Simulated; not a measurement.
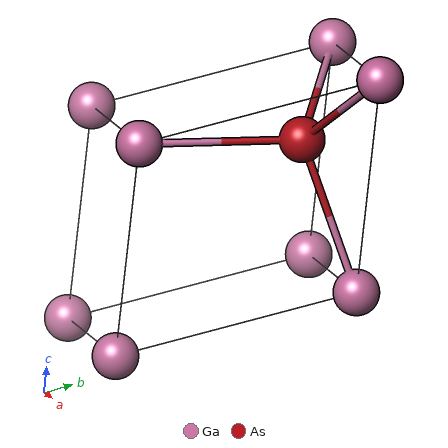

System: substitution (removed As, added S) in GaAs. The picture shows the cell.

Structure:
```xyz
2
Lattice="0.0000 2.8290 2.8290 2.8290 0.0000 2.8290 2.8290 2.8290 0.0000" Properties=species:S:1:pos:R:3 pbc="T T T"
Ga    0.0000    0.0000    0.0000
As    4.2435    4.2435    4.2435
```

Method: charge states of a point defect in a periodic supercell, each relaxed, energies over the elements' standard states with the Fermi level at the host's valence band top, point-charge and potential alignment terms added, no band filling term, levels over that top; plane waves with PAW datasets; energies extrapolated to zero smearing. Level: PBEsol, allowed.

| setting | value |
| --- | --- |
| host atoms in supercell | 32 |
| wave cutoff | 420 eV |
| k mesh | 3×3×3 |
| occupations | Gaussian |
| smearing width | 0.02 eV |
| k shift | (0, 0, 0) (mesh steps) |
| start displacement | 0.06 Å |
| defect kind | substitution |
| removed element | As |
| added element | S |
| defect place | (0.75, 0.75, 0.75) (fraction of the host cell vector) |
| host gap | 0.425 eV |
| static dielectric xx yy zz | (16.2, 16.2, 16.2) |

What does the calculation give for the formation energy of each charge state against the Fermi level?

Of the charges run, +1 is the lowest at every Fermi level in the gap, so no transition level between them lies inside it. Of the charges run, the lowest is +1 at the valence band top, +1 at mid-gap and +1 at the conduction band bottom, 0.42 eV higher. With the Fermi level at mid-gap the formation energy is −0.4 eV against the elements' standard states.

```
charge  formation energy with the Fermi level at the valence band top (eV)
    +1                                                               -0.61
     0                                                                0.30
```

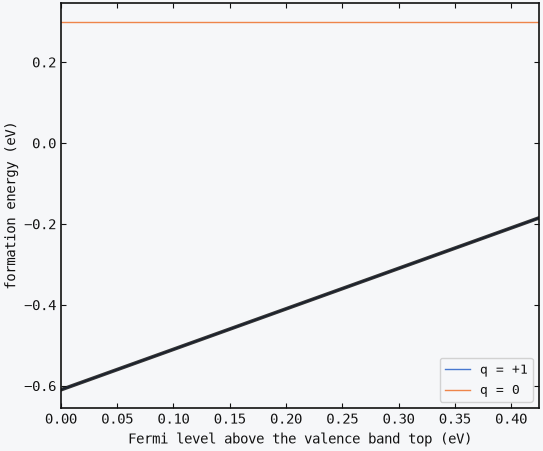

The thick line follows the lowest charge state; the axis spans the host's computed gap.

Limits of the calculation: a crossing between the sampled k points may be missed; charged cell in a neutralising background; coarse k mesh; narrow smearing for a metal; odd k mesh can miss points on the zone edge; potential alignment in doubt; random start near the defect, other minima possible; small supercell; starting moments lost.

Wall-clock times with 32 atoms in the input: PBEsol single point, 33 s; PBEsol relaxation (2 runs), 7.9 to 26 min each. They ran on 4 threads of Arm Neoverse V2. Launch command: `dft run input.yaml --threads 4 --pin off --max-ram 8192MiB --backend cpu --events-out ev --progress --plain --runs-dir out`. This isn't a like-for-like benchmark. The machines were shared, and the program was a development build.
